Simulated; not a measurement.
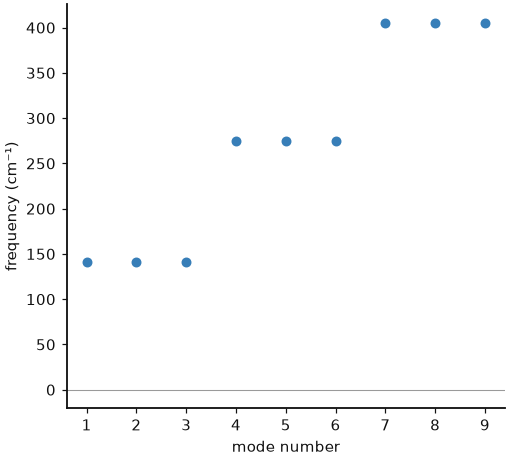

Plotted: zone-centre optical phonon frequencies (the three acoustic modes are left out) for LiZn, space group Fd-3m (No. 227).

Starting cell:
```yaml
crystal:
  lattice:
    - [0.00000, 3.04959, 3.04959]
    - [3.04959, 0.00000, 3.04959]
    - [3.04959, 3.04959, 0.00000]
  atoms:
    - { symbol: Li, position: [0.50000, 0.50000, 0.50000] }
    - { symbol: Li, position: [0.75000, 0.75000, 0.75000] }
    - { symbol: Zn, position: [0.00000, 0.00000, 0.00000] }
    - { symbol: Zn, position: [0.25000, 0.25000, 0.25000] }
```

How it was computed, with an electronic-structure code: harmonic phonon frequencies at the zone centre with atoms at rest in the given cell, without the long-range term of polar modes, the three translations left out, imaginary frequencies are negative; plane waves with PAW datasets, Γ-centred k mesh. Level: PBEsol, no spin polarisation.

wave cutoff 420 eV; k mesh 12×12×12; occupations Fermi–Dirac; smearing width 0.15 eV; volume relative to the relaxed cell 1.02; phonon method linear response.

This calculation gives: highest mode 405.4 cm⁻¹ and lowest optical mode 141.4 cm⁻¹.

Now the cell is compressed by 2.0 % in volume, to 13.90 Å³/atom. How do these quantities change?

The highest mode rises from 405.4 to 414.6 cm⁻¹ (+2.3 %) and the lowest optical mode rises from 141.4 to 147.3 cm⁻¹ (+4.2 %). The shift of the highest mode amounts to a Grüneisen parameter of 1.13.

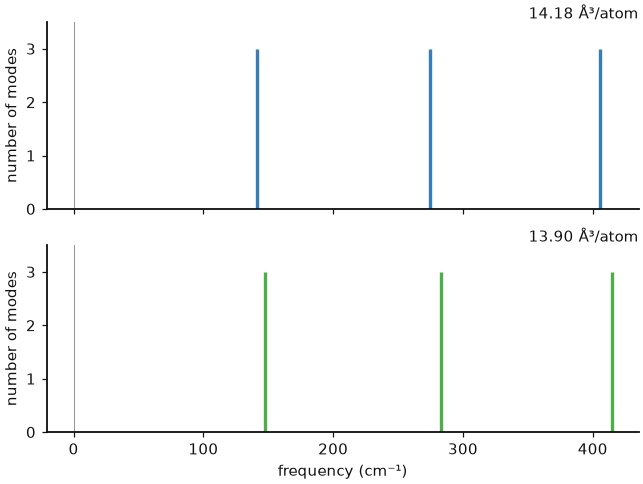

The two results together.

For both, limits of the calculation: metal sensitive to the k mesh.

Run times: two timed runs behind this (PBEsol phonon) needed 63 s of wall time each, on one thread of Arm Neoverse V1. Launch command: `dft run input.yaml --threads 1 --pin off --max-ram 3072MiB --backend cpu --events-out ev --progress --plain --runs-dir out`. The hosts were shared, and the program was a development build.
